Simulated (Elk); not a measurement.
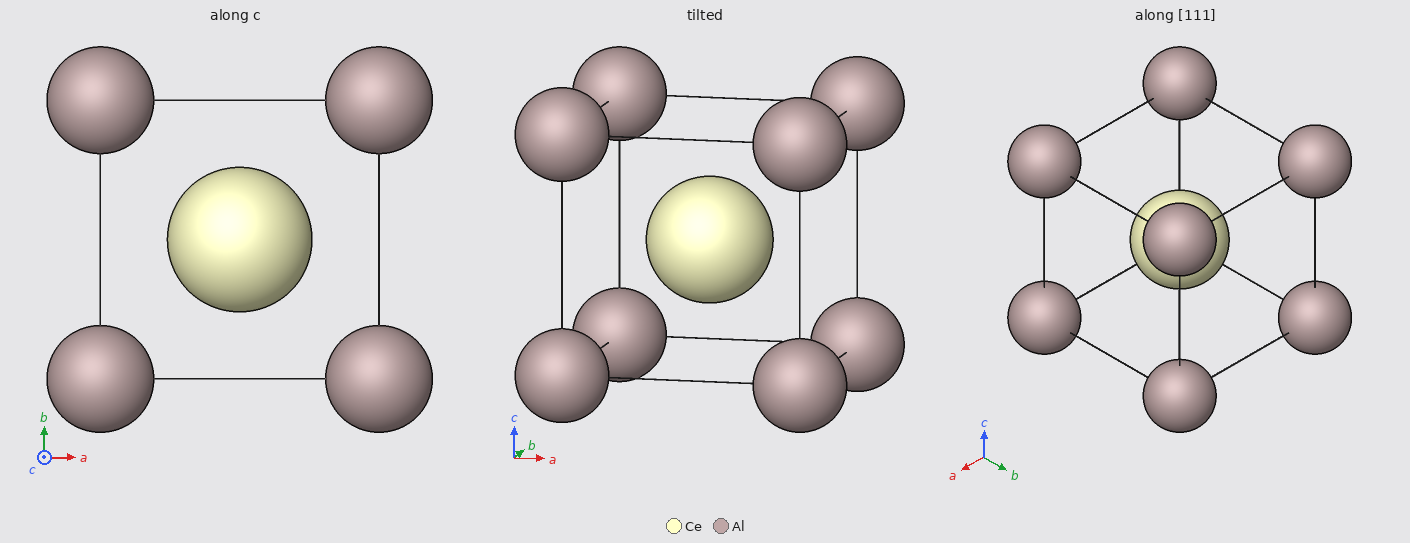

Spheres-only drawing of the structure, looking along the c axis, slightly off an axis and along [111]. The edges of the conventional unit cell are marked.

> Which compound is drawn?

CeAl. The cell holds 1 Ce, 1 Al, counting shared atoms by their share.

> To which lattice type does it belong?

Primitive cubic.

> Which prototype does it follow?

Caesium chloride (CsCl, B2) type.

It goes back to a structure listed in the Materials Project. Earlier steps of the study may have refined or changed the cell and positions. It went into a calculation with Elk.

The Elk run behind this (2 atoms in its input) took 3.6 min of wall time on one thread (processor not recorded).
